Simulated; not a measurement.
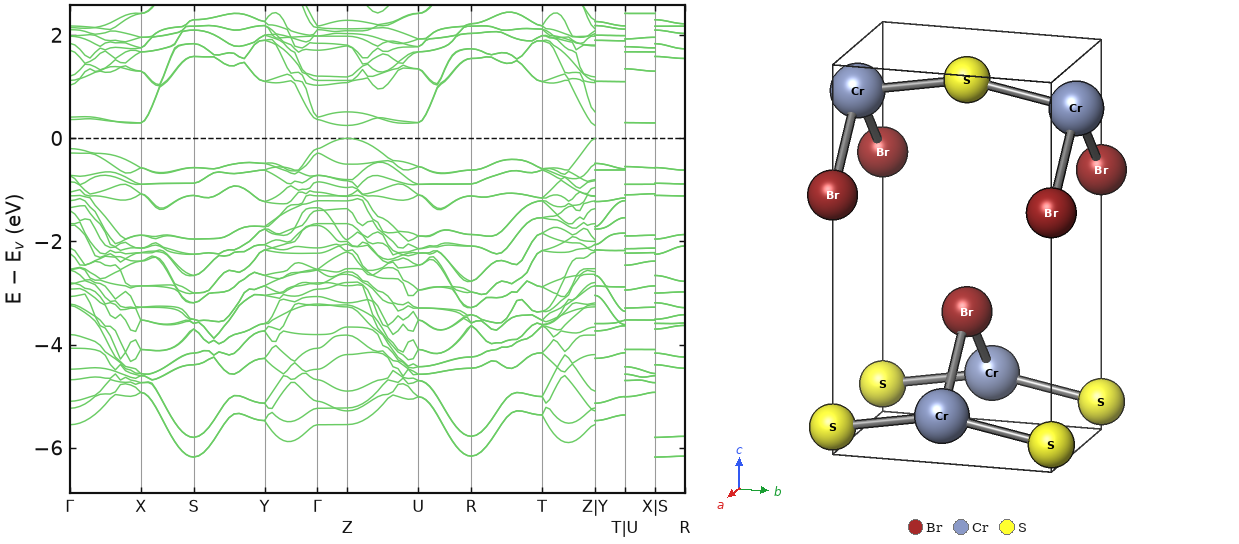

Band structure, beside the structure. Energies are counted from the top of the valence band.

System: CrSBr, space group Pmmn (No. 59), 6 atoms in the cell; a = 3.54 Å, b = 4.76 Å, c = 8.39 Å, α = 90.00°, β = 90.00°, γ = 90.00°.

Method: PBEsol, built-in PAW, non-collinear spin, ferromagnetic start, spin-orbit coupling, 6×5×3 k mesh, 420 eV cutoff.

**Read off the fundamental gap and say whether it is direct.**

The material is gapped. The gap along this path is 0.25 eV and direct: both edges lie at Z. At X the lowest conduction band lies only 0.05 eV higher.

**How much do the top valence band and the lowest conduction band disperse along the path?**

The top valence band spans 0.7 eV and the lowest conduction band 1.3 eV.

**What are the direct gaps at T, U and X?**

The direct gaps are 1.69 eV at T, 0.85 eV at U and 0.87 eV at X.

The magnetic state is the one that this start led to; another may lie lower. The run is magnetic, so time reversal doesn't pair the spinor levels. The PAW data sets were made with another functional. LDA, GGA and most meta-GGA functionals understate gaps. The cell is a database's computed one. In reduced coordinates of the cell that was run, X is (0.5, 0, 0), S is (0.5, 0.5, 0), Y is (0, 0.5, 0), Z is (0, 0, 0.5), U is (0.5, 0, 0.5), R is (0.5, 0.5, 0.5) and T is (0, 0.5, 0.5).

The PBEsol band structure with spin-orbit coupling behind this (6 atoms in its input) took 5.7 min of wall time on 2 threads of Arm Neoverse V1, with a peak memory of 1.7 GiB. Launch command: `dft run input.yaml --threads 2 --pin off --max-ram 5632MiB --backend cpu --events-out ev --progress --plain --runs-dir out`. The host was shared with other jobs. The program was a development build.
